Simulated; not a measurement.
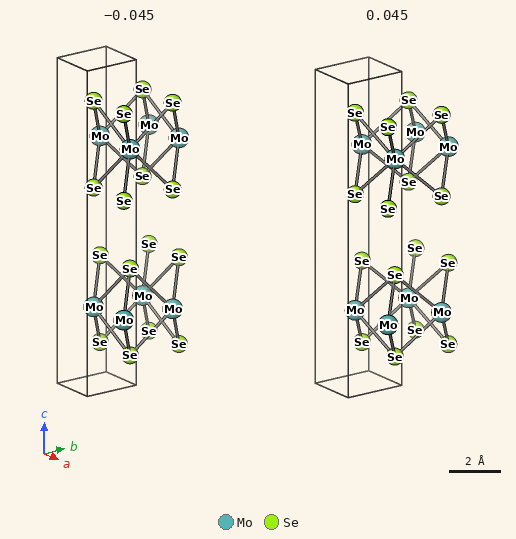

A crystal of MoSe$_{2}$ (set up in P6_3/mmc), under biaxial strain in the a–b plane (c and atoms relaxed), with energies (extrapolated to zero smearing) counted from the relaxed crystal, which is the row at zero. The picture shows the first and the last member. The picture is a ball-and-stick view of the cell of the calculation, repeated 2 × 2 × 1 with one cell outlined, seen slightly off an axis.

Computed with an electronic-structure code: DFT PBE+D3(BJ), scalar-relativistic, plane waves, PAW. (plane-wave cutoff 420 eV; k-point mesh 9 × 9 × 2; occupations gaussian; smearing width 0.02 eV; no spin polarisation; force threshold 0.008 eV/Å)

| strain | energy (meV/atom) | a (Å) | c (Å) | band gap (eV) |
| --- | --- | --- | --- | --- |
| −0.045 | 60.66 | 3.130 | 12.981 | 0.72 |
| −0.03 | 26.07 | 3.179 | 12.895 | 0.82 |
| −0.015 | ? | ? | ? | ? |
| 0.0 | 0.00 | 3.277 | 12.738 | 0.74 |
| 0.015 | 5.95 | 3.326 | 12.656 | 0.71 |
| 0.03 | 23.09 | 3.375 | 12.584 | 0.65 |
| 0.045 | 50.47 | 3.425 | 12.512 | 0.44 |

Question: One row is withheld. What does the calculation give there?

Answer: A parabola through three neighbouring rows (−0.045, −0.03, 0.0) gives, with Lagrange weights, (−0.3333)(60.66) + (1.0000)(26.07) + (0.3333)(0.00) = 5.85 meV/atom. The calculation gives 6.31 meV/atom (a = 3.228 Å, c = 12.813 Å). The estimate is 0.46 meV/atom too low. For the gap a parabola through the rows −0.045, −0.03, 0.0 gives 0.83 eV, and the calculation 0.78 eV (semilocal gaps, lower than measured ones as a rule). From the first member to the last: Mo–Se 2.502 → 2.559 Å.

The whole series:

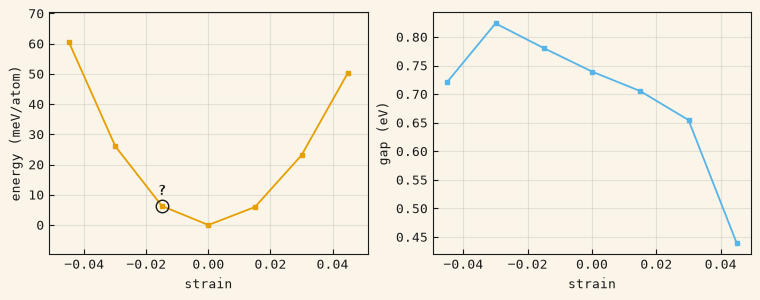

Wall-clock times with 6 atoms in the input, where recorded: PBE+D3(BJ) single point, 12 s on one thread of Intel Xeon Platinum 8259CL (Skylake/Cascade Lake); PBE+D3(BJ) cell relaxation (6 runs), 33 to 57 s each on one thread (processor not recorded). The times give a sense of scale, and aren't a controlled comparison. Some hosts were shared, so the times are rough. The program was a development build.
